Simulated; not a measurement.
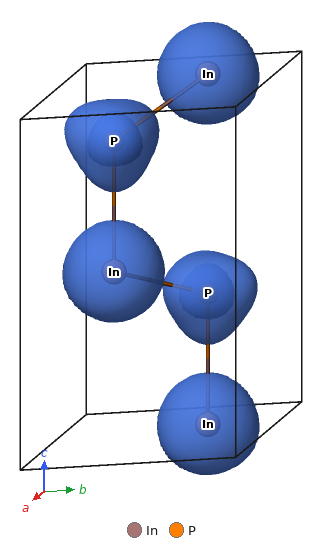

Figure. InP. Isosurface of the valence pseudo-density at 0.6 e/Å³ (blue), seen slightly off an axis. Sticks mark near contacts.

Space group P6₃mc; a structure from a database of computed crystals, not necessarily the ambient phase.

All numbers below come from an electronic-structure code, Kohn-Sham DFT of a periodic cell, BLYP with D3(BJ), built-in PAW.

Core electrons are frozen (PAW), and the valence fields are smoothed inside the atomic spheres.

```
In P
1.0
     4.16680    0.00000    0.00000
    -2.08340    3.60855    0.00000
     0.00000    0.00000    6.86388
In P
2 2
Direct
  0.33333 0.66667 0.00070
  0.66667 0.33333 0.50070
  0.33333 0.66667 0.37430
  0.66667 0.33333 0.87430
```

### What does this surface tell about the bonding?

At this value the density breaks into separate islands; it holds about 60 % of the electrons treated as valence (semicore included). It bridges none of the near contacts. It is pinched off along the shortest In–P (2.56 Å) contacts. On the grid the lowest density along these lines, outside the cores, is 0.44 e/Å³ (In–P, 2.56 Å).

Time and hardware: the BLYP+D3(BJ) cell relaxation behind this (4 atoms in its input) took 8.7 s on 2 threads of Arm Neoverse V2, with a peak memory of 0.37 GiB. Command: `dft run input.yaml --threads 2 --pin off --max-ram 5120MiB --backend cpu --events-out ev --progress --plain --runs-dir out`. The host was shared, so the time is rough. The program was a development build.
